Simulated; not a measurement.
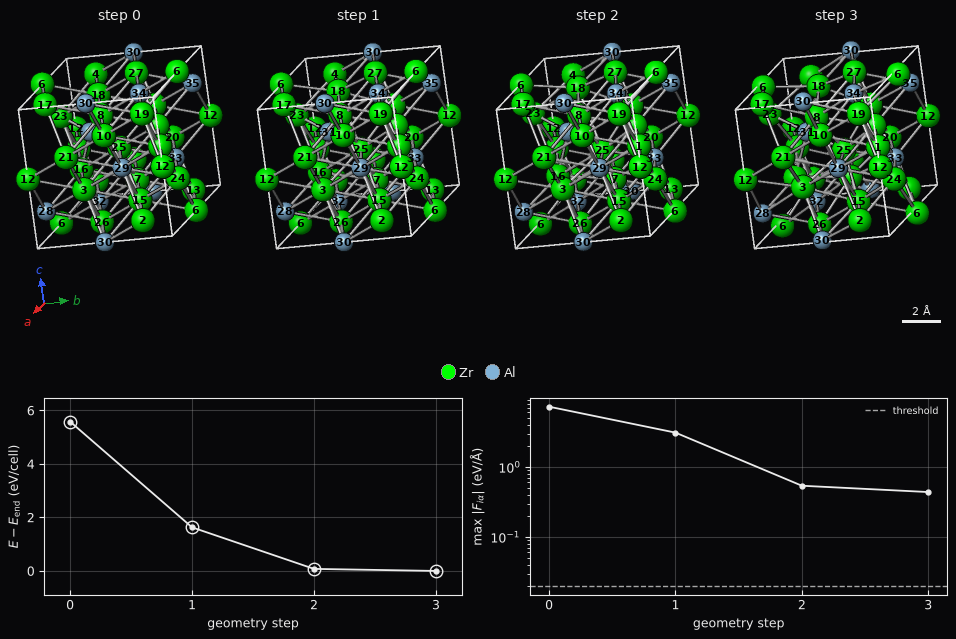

Frames of a relaxation of a defect cell of composition Zr$_{27}$Al$_{8}$ (started half-way along a vacancy jump, in the symmetry of that start), marked on the history of the run. The picture is a ball-and-stick view of the cell of the calculation (origin shifted), seen slightly off an axis.

All numbers below come from DFT PBE, scalar-relativistic, plane waves, PAW.

Input file:
```yaml
crystal:
  lattice:
    - [-8.7600475005, 4.3800237503, 0.0]
    - [0.0, 8.7600475005, -4.3800237503]
    - [-4.3800237503, 0.0, -8.7600475005]
  atoms:
    - { symbol: Zr, position: [0.2777777778, 0.6111111111, 0.4444444444] }
    - { symbol: Zr, position: [0.5, 0.5, 0.0] }
    - { symbol: Zr, position: [0.3888888889, 0.0555555556, 0.2222222222] }
    - { symbol: Zr, position: [0.6111111111, 0.9444444444, 0.7777777778] }
    - { symbol: Zr, position: [0.8333333333, 0.8333333333, 0.3333333333] }
    - { symbol: Zr, position: [0.0555555556, 0.7222222222, 0.8888888889] }
    - { symbol: Zr, position: [0.9444444444, 0.2777777778, 0.1111111111] }
    - { symbol: Zr, position: [0.1666666667, 0.1666666667, 0.6666666667] }
    - { symbol: Zr, position: [0.7222222222, 0.3888888889, 0.5555555556] }
    - { symbol: Zr, position: [0.4444444444, 0.2777777778, 0.6111111111] }
    - { symbol: Zr, position: [0.6666666667, 0.1666666667, 0.1666666667] }
    - { symbol: Zr, position: [0.5555555556, 0.7222222222, 0.3888888889] }
    - { symbol: Zr, position: [0.7777777778, 0.6111111111, 0.9444444444] }
    - { symbol: Zr, position: [0.0, 0.5, 0.5] }
    - { symbol: Zr, position: [0.2222222222, 0.3888888889, 0.0555555556] }
    - { symbol: Zr, position: [0.1111111111, 0.9444444444, 0.2777777778] }
    - { symbol: Zr, position: [0.3333333333, 0.8333333333, 0.8333333333] }
    - { symbol: Zr, position: [0.8888888889, 0.0555555556, 0.7222222222] }
    - { symbol: Zr, position: [0.3888888889, 0.5555555556, 0.7222222222] }
    - { symbol: Zr, position: [0.6111111111, 0.4444444444, 0.2777777778] }
    - { symbol: Zr, position: [0.5, 1.0, 0.5] }
    - { symbol: Zr, position: [0.7222222222, 0.8888888889, 0.0555555556] }
    - { symbol: Zr, position: [0.9444444444, 0.7777777778, 0.6111111111] }
    - { symbol: Zr, position: [0.1666666667, 0.6666666667, 0.1666666667] }
    - { symbol: Zr, position: [0.0555555556, 0.2222222222, 0.3888888889] }
    - { symbol: Zr, position: [0.2777777778, 0.1111111111, 0.9444444444] }
    - { symbol: Zr, position: [0.8333333333, 0.3333333333, 0.8333333333] }
    - { symbol: Al, position: [0.4444444444, 0.7777777778, 0.1111111111] }
    - { symbol: Al, position: [0.3333333333, 0.3333333333, 0.3333333333] }
    - { symbol: Al, position: [0.5555555556, 0.2222222222, 0.8888888889] }
    - { symbol: Al, position: [1.0, 0.0, 0.5] }
    - { symbol: Al, position: [0.0, 0.0, 0.0] }
    - { symbol: Al, position: [0.8888888889, 0.5555555556, 0.2222222222] }
    - { symbol: Al, position: [0.1111111111, 0.4444444444, 0.7777777778] }
    - { symbol: Al, position: [0.6666666667, 0.6666666667, 0.6666666667] }
basis:
  ecutwfc: 420
kpoints:
  mp_grid: { grid: [3, 3, 3] }
hamiltonian:
  xc: pbe
scf:
  occupations: { method: gaussian, width: 0.1 }
output:
  forces: true
  stress: true
  eigenvalues: true
  write_density: true
  write_potential: true
  elf: true
  volumetric_format: npy
relax:
  adjacent_minimum: "off"
  f_tol: 0.02
  max_steps: 60
  escape_saddle: false
```

Command:
```bash
dft run input.yaml --threads 4 --pin off --max-ram 2560MiB --backend cpu --events-out ev --progress --plain --runs-dir out
```

### What happens along the run?

The run was cut off at its time limit before the relaxation converged, so the last structure is only a point on the way. The largest moves, 0.50 Å, are those of Zr16, Zr18, Zr23 and Zr25. Zr25 goes along [0 3 −1]. By element the largest moves are Zr 0.50 Å, Al 0.14 Å. The cell doesn't change. Some distances before and after: Zr16–Zr25 3.097 → 3.854 Å, Zr16–Zr23 3.097 → 3.737 Å, Zr23–Al31 2.190 → 2.686 Å, Zr16–Al31 2.190 → 2.682 Å. Over 3 geometry steps the energy falls by 5.582 eV per cell of the calculation. The largest force component goes from 7.2 to 0.44 eV/Å. The run took 5.1 min on 4 threads of Intel(R) Xeon(R) Processor @ 2.30GHz, on a shared host, peak memory 2.2 GiB. From step 0 to 1: Zr atoms move most (0.20 Å), energy −3.952 eV per cell of the calculation. From step 1 to 2: Zr atoms move most (0.20 Å), energy −1.553 eV per cell of the calculation. From step 2 to 3: Zr atoms move most (0.20 Å), energy −76.9 meV per cell of the calculation.

```tsv
step	E − E(0), meV/atom	largest force component, eV/Å
0	0.00	7.2443
1	-112.90	3.0881
2	-157.27	0.5386
3	-159.47	0.4376
```
